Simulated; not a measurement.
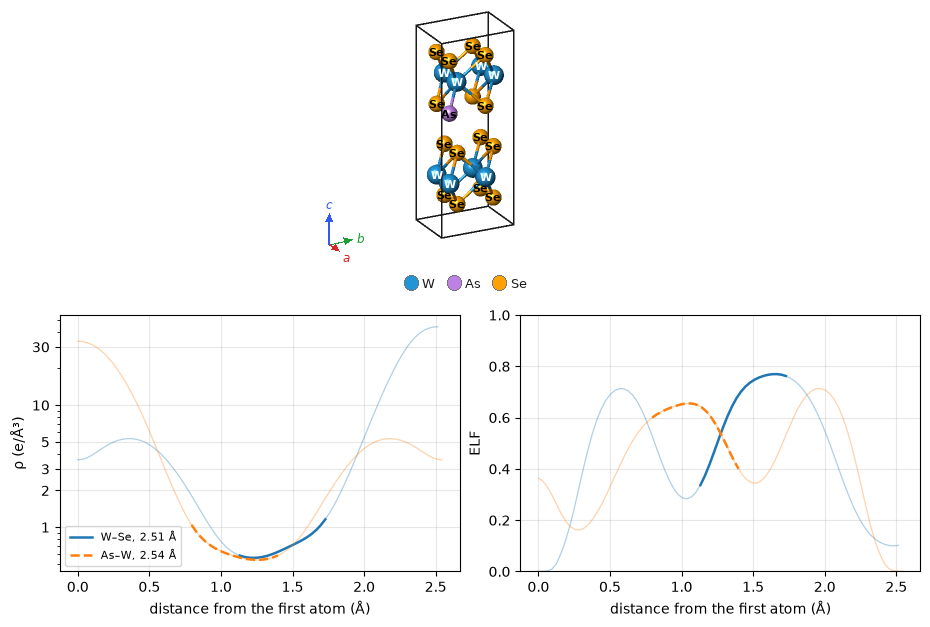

AsW$_{8}$Se$_{15}$ (cell with a defect). Valence electron density and ELF along straight lines between neighbouring atoms. Thin, pale parts lie inside the atomic spheres. The structure is drawn too.

Spin-polarised.

Theory: DFT PBE+D3(BJ), scalar-relativistic, plane waves, PAW.

In a PAW calculation such maps are meaningful between the atoms, not at the nuclei.

The calculation's input:

```
crystal:
  lattice:
    - [6.5580811082, -1.0e-10, 0.0]
    - [-3.2790405542, -5.6794648398, 0.0]
    - [0.0, 0.0, -12.7928245273]
  atoms:
    - { symbol: W, position: [0.1637440974, 0.3280649909, 0.7509769796], spin: 0.25 }
    - { symbol: W, position: [0.6591343735, 0.3321995956, 0.7496297695], spin: 0.25 }
    - { symbol: W, position: [0.1666666667, 0.8333333333, 0.7499841175] }
    - { symbol: W, position: [0.6521099734, 0.8333530994, 0.7588699438], spin: 0.25 }
    - { symbol: W, position: [0.8333333333, 0.1666666667, 0.2500158825] }
    - { symbol: W, position: [0.3333333333, 0.1666666667, 0.2500158825] }
    - { symbol: W, position: [0.8333333333, 0.6666666667, 0.2500158825] }
    - { symbol: W, position: [0.3333333333, 0.6666666667, 0.2500158825] }
    - { symbol: As, position: [0.8373784467, 0.1737844101, 0.6171039175], spin: 0.25 }
    - { symbol: Se, position: [0.3333333333, 0.1666666667, 0.6183242112] }
    - { symbol: Se, position: [0.8333333333, 0.6666666667, 0.6183242112] }
    - { symbol: Se, position: [0.3333333333, 0.6666666667, 0.6183242112] }
    - { symbol: Se, position: [0.1666666667, 0.3333333333, 0.1183564148] }
    - { symbol: Se, position: [0.6666666667, 0.3333333333, 0.1183564148] }
    - { symbol: Se, position: [0.1666666667, 0.8333333333, 0.1183564148] }
    - { symbol: Se, position: [0.6666666667, 0.8333333333, 0.1183564148] }
    - { symbol: Se, position: [0.8333333333, 0.1666666667, 0.8816435852] }
    - { symbol: Se, position: [0.3333333333, 0.1666666667, 0.8816435852] }
    - { symbol: Se, position: [0.8333333333, 0.6666666667, 0.8816435852] }
    - { symbol: Se, position: [0.3333333333, 0.6666666667, 0.8816435852] }
    - { symbol: Se, position: [0.1666666667, 0.3333333333, 0.3816757888] }
    - { symbol: Se, position: [0.6666666667, 0.3333333333, 0.3816757888] }
    - { symbol: Se, position: [0.1666666667, 0.8333333333, 0.3816757888] }
    - { symbol: Se, position: [0.6666666667, 0.8333333333, 0.3816757888] }
  host:
    lattice:
      - [3.2790405541, 0.0, 0.0]
      - [-1.639520277, 2.8397324199, 0.0]
      - [0.0, 0.0, 12.7928245273]
    atoms:
      - { symbol: W, position: [0.6666666667, 0.3333333333, 0.2500158825] }
      - { symbol: W, position: [0.3333333333, 0.6666666667, 0.7499841175] }
      - { symbol: Se, position: [0.3333333333, 0.6666666667, 0.3816757888] }
      - { symbol: Se, position: [0.6666666667, 0.3333333333, 0.8816435852] }
      - { symbol: Se, position: [0.3333333333, 0.6666666667, 0.1183564148] }
      - { symbol: Se, position: [0.6666666667, 0.3333333333, 0.6183242112] }
basis:
  ecutwfc: 420
  xc_grid: 2
kpoints:
  mp_grid: { grid: [3, 3, 2], shift: [0.0, 0.0, 0.5] }
hamiltonian:
  xc: pbe
  dispersion: d3bj
scf:
  occupations: { method: gaussian, width: 0.01 }
output:
  forces: true
  stress: false
  eigenvalues: true
  populations: true
  charged_corrections:
    defect_position: [0.83333333, 0.16666667, 0.61832421]
    epsilon: [[15.759, 0.0, 0.0], [0.0, 15.759, 0.0], [0.0, 0.0, 8.2223]]
  write_density: true
  write_potential: true
  elf: true
  volumetric_format: npy
magnetization:
  spin_polarized: true
relax:
  adjacent_minimum: "off"
  f_tol: 0.025
  max_steps: 45
```

Command:

```sh
dft run input.yaml --threads 4 --pin off --max-ram 10240MiB --backend cpu --events-out ev --progress --plain --runs-dir out
```

The fields are those of the run's last geometry, not of the input's.

Question: What can be read from the curves?

Answer: W–Se (2.51 Å): ρ at the midpoint is about 0.56 e/Å³; the ELF is about 0.50 at the midpoint.
As–W (2.54 Å): ρ is about 0.54 e/Å³ halfway; the ELF is about 0.55 at the midpoint.

Timing: the PBE+D3(BJ) relaxation behind this (24 atoms in its input) took 4.1 min on 4 threads of Intel Xeon 6975P-C (Granite Rapids), with a peak memory of 3.1 GiB. The machine was shared, and the program was a development build.
